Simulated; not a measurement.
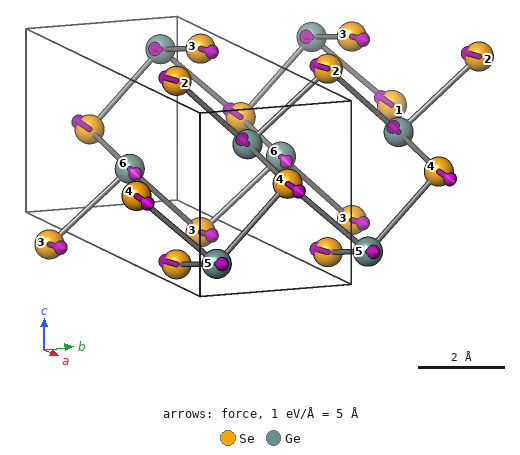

Starting geometry of crystalline GeSe (set up in Pnma) with the computed forces as purple arrows. Style: ball-and-stick. Shown: the cell of the calculation, repeated 1 × 2 × 1 with one cell outlined, slightly off an axis.

The run lets cell and atoms move.

These are results of Kohn-Sham DFT of a periodic cell, PBEsol, built-in PAW, not measurements.

The input:
```yaml
crystal:
  lattice:
    - [10.79, 0.0, 0.0]
    - [0.0, 3.82, 0.0]
    - [0.0, 0.0, 4.38]
  atoms:
    - { symbol: Se, position: [0.148, 0.25, 0.503] }
    - { symbol: Se, position: [0.648, 0.25, 0.997] }
    - { symbol: Se, position: [0.352, 0.75, 0.003] }
    - { symbol: Se, position: [0.852, 0.75, 0.497] }
    - { symbol: Ge, position: [0.879, 0.25, 0.106] }
    - { symbol: Ge, position: [0.379, 0.25, 0.394] }
    - { symbol: Ge, position: [0.621, 0.75, 0.606] }
    - { symbol: Ge, position: [0.121, 0.75, 0.894] }
hamiltonian:
  xc: pbesol
  pseudopotentials: { kind: paw }
kpoints:
  mp_grid: { grid: [3, 7, 6] }
scf:
  occupations: { method: fermi_dirac, width: 0.05 }
output:
  forces: true
  stress: true
relax:
  f_tol: 0.01
  max_steps: 40
  cell: { stress_tol: 0.05 }
```

Launched with:
```bash
dft run input.yaml --threads 4 --pin off --max-ram 11264MiB --backend cpu --events-out ev --progress --plain --runs-dir out
```

Q: What follows when this structure is relaxed?

A: It isn't relaxed: the largest force vector, on Se atoms, is 0.20 eV/Å. The final displacements follow the starting forces only in part (cosine between the two patterns 0.63). The largest moves relative to the cell, 0.060 Å, are those of Se atoms. Largest moves by element: Se 0.060 Å, Ge 0.007 Å. The volume changes by −2.3 %, with a 10.790 → 10.744 Å (−0.4 %), b 3.820 → 3.858 Å (+1.0 %), c 4.380 → 4.253 Å (−2.9 %). Some distances before and after: Ge–Se 2.538 → 2.568 Å, Ge–Se 2.582 → 2.587 Å. The space group stays Pnma (No. 62). The energy falls by 3.6 meV per atom in 5 accepted moves (7 points after the start). The largest force component goes from 0.2 to 0.0021 eV/Å. Pressure: −0.10 GPa at the start and 0.01 GPa at the end. The line search rejected the trial step at point 3 of the run, counted from 0. At 1 point the geometry stayed and the basis and grid were re-selected for the new cell (energy shift of 0.1 meV per atom at most each time). Cost: 74 s on 4 threads of Intel(R) Xeon(R) Processor @ 2.70GHz, on a shared host, peak memory 0.83 GiB.
